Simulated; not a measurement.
A series of calculations on VRu

### Relaxation

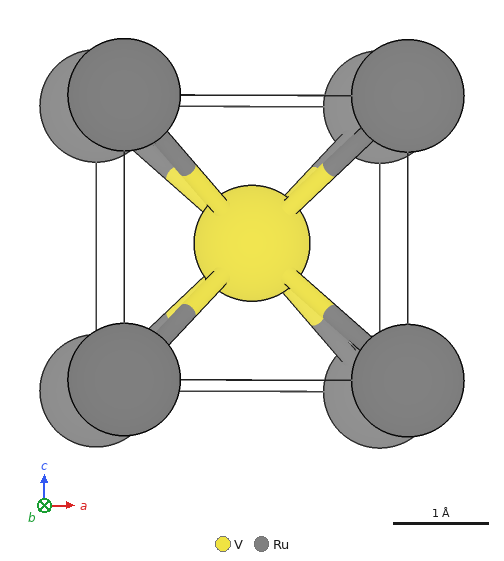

Starting structure of crystalline VRu (set up in Pm-3m). The picture is a ball-and-stick view of the cell of the calculation, seen from a free direction.

Method: DFT PBEsol, scalar-relativistic, plane waves, PAW.

Input file:
```yaml
crystal:
  lattice:
    - [3.0, 0.0, 0.0]
    - [0.0, 3.0, 0.0]
    - [0.0, 0.0, 3.0]
  atoms:
    - { symbol: V, position: [0.5, 0.5, 0.5], spin: 0.21 }
    - { symbol: Ru, position: [0.0, 0.0, 0.0] }
basis:
  ecutwfc: 420
kpoints:
  mp_grid: { grid: [14, 14, 14] }
hamiltonian:
  xc: pbesol
scf:
  occupations: { method: gaussian, width: 0.1 }
output:
  forces: true
  stress: true
  eigenvalues: true
  populations: true
magnetization:
  spin_polarized: true
relax:
  adjacent_minimum: "off"
  f_tol: 0.005
  max_steps: 80
  cell: { stress_tol: 0.05 }
```

Predict the outcome.

The energy falls by 8.9 meV per atom in 3 accepted moves (4 points after the start). All forces vanish by symmetry, so only the cell relaxes. The pressure goes from −7.14 to 0.00 GPa. The SCF was repeated once at an unchanged geometry on a basis and grid sized afresh for the cell, which shifted the energy by 0.2 meV per atom at most. No atom moves by more than 0.005 Å relative to the cell. The drawn cell changes as follows: a = b = c 3.000 → 2.971 Å (−1.0 %); the volume changes by −2.9 %. Among the contacts that change: V1–V1 3.000 → 2.971 Å, V1–Ru2 2.598 → 2.573 Å. The space group stays Pm-3m (No. 221).

Step by step:

| step | E − E(0), meV/atom | pressure, GPa | volume, Å³/atom | note |
| --- | --- | --- | --- | --- |
| 0 | 0.00 | -7.14 | 13.500 |  |
| 1 | -6.54 | 4.19 | 12.917 |  |
| 2 | -8.99 | -0.25 | 13.127 |  |
| 3 | -9.00 | -0.01 | 13.115 |  |
| 4 | -8.85 | 0.00 | 13.115 | same geometry, new basis |

After the run, drawn alike:

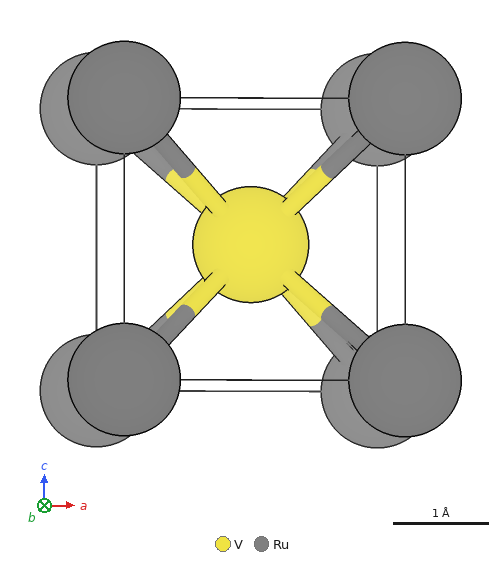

### A change

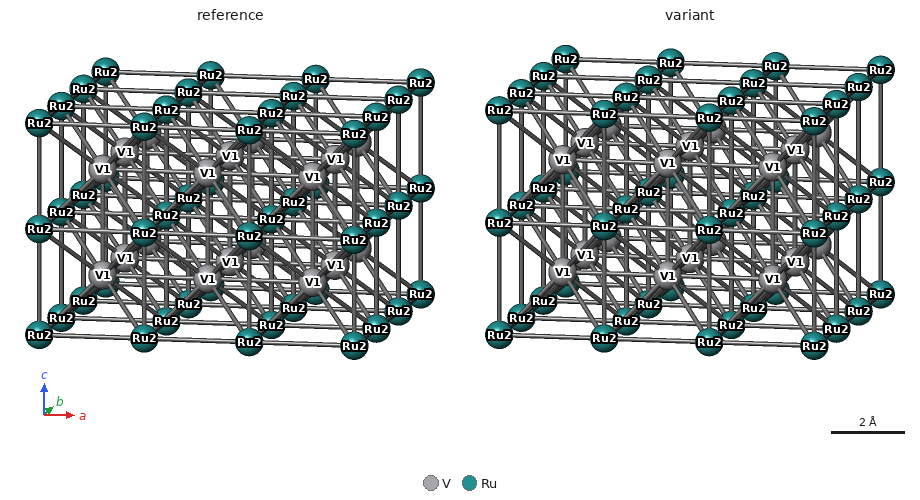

Left: crystalline VRu (set up in Pm-3m). Right: the same structure after one change, at the same scale. Style: ball-and-stick. Shown: the cell of the calculation, repeated 3 × 3 × 2 with one cell outlined, slightly off an axis.

The calculation used DFT PBEsol, scalar-relativistic, plane waves, PAW. (plane-wave cutoff 420 eV; k-point mesh 14 × 14 × 14; occupations gaussian; smearing width 0.1 eV; collinear spin)

Question: Which change leads from the left to the right?

Answer: Strain along c alone, +6.0 %, is applied. Symmetry leaves the atoms no freedom, so this is a single point.

Question: How do the computed properties respond?

Answer: Some distances before and after: V–V 2.971 → 2.971 to 3.149 Å, Ru–Ru 2.971 → 2.971 to 3.149 Å, Ru–V 2.573 → 2.626 Å. The space group (tolerance 0.01 Å) goes from Pm-3m (No. 221) to P4/mmm (No. 123). Energy change: +44.1 meV per atom. Pressure: 0.0 GPa before, −13.5 GPa after. The principal stresses (compression positive) are −15.5 GPa along c and −12.4 GPa across it. All forces vanish by symmetry. The absolute magnetisation per cell goes from 0.33 to 0.43 μB (net moment 0.30 and 0.39 μB).

### Series

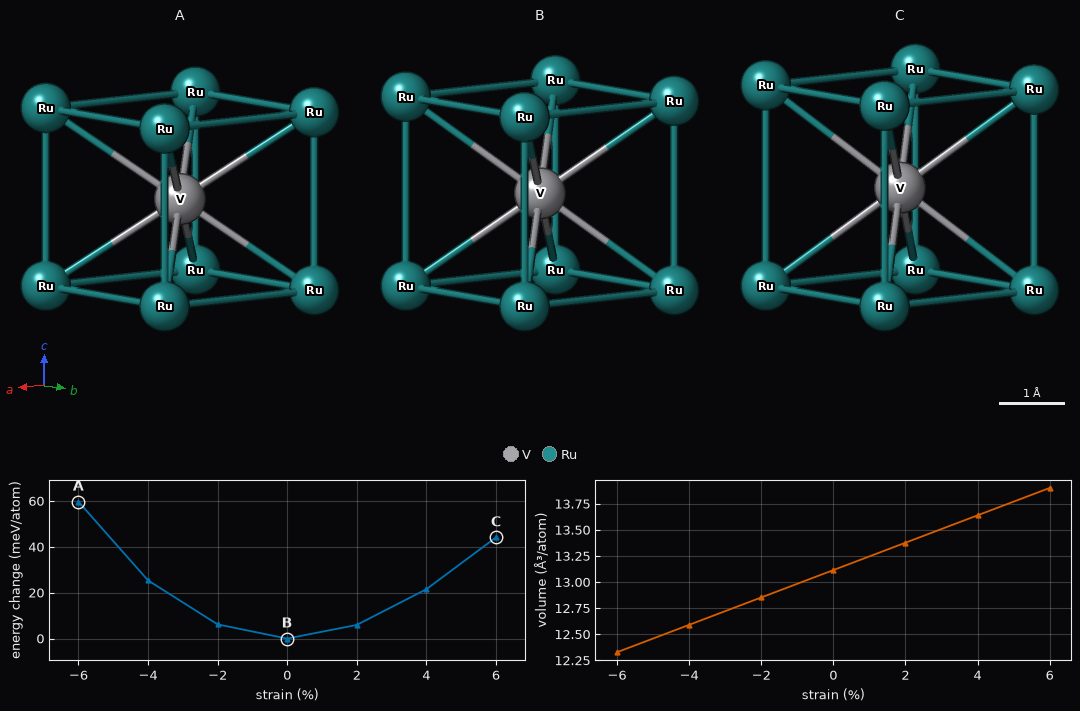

Members of a series of calculations on crystalline VRu (set up in Pm-3m), marked on the first curve. Style: ball-and-stick. Shown: the cell of the calculation, from a free direction.

The calculation used DFT PBEsol, scalar-relativistic, plane waves, PAW. (plane-wave cutoff 420 eV; k-point mesh 14 × 14 × 14; occupations gaussian; smearing width 0.1 eV; collinear spin)

Question: Which kind of strain is it, and how does the structure respond?

Answer: Strain along c alone, the other axes held, atoms relaxed. A (strain −6.0 %): energy change 59.7 meV/atom, volume 12.33 Å³ per atom. B (strain 0.0 %): energy change 0.0 meV/atom, volume 13.12 Å³ per atom. C (strain 6.0 %): energy change 44.1 meV/atom, volume 13.90 Å³ per atom. The rest compares A with C. The drawn cell changes as follows: a = b unchanged at 2.971 Å, c 2.793 → 3.149 Å (+12.8 %); the volume changes by +12.8 %. Near-neighbour distances before and after: V–V 2.793 → 3.149 Å, Ru–Ru 2.793 → 3.149 Å, Ru–V 2.523 → 2.626 Å.

Wall times with 2 atoms in the input, where recorded: PBEsol cell relaxation, 65 s on one thread of Arm Neoverse V1; PBEsol single point (7 runs), 15 s to 1.9 min each on one thread (processor not recorded). This isn't a like-for-like benchmark. Some hosts were shared, so the times are rough. The program was a development build.
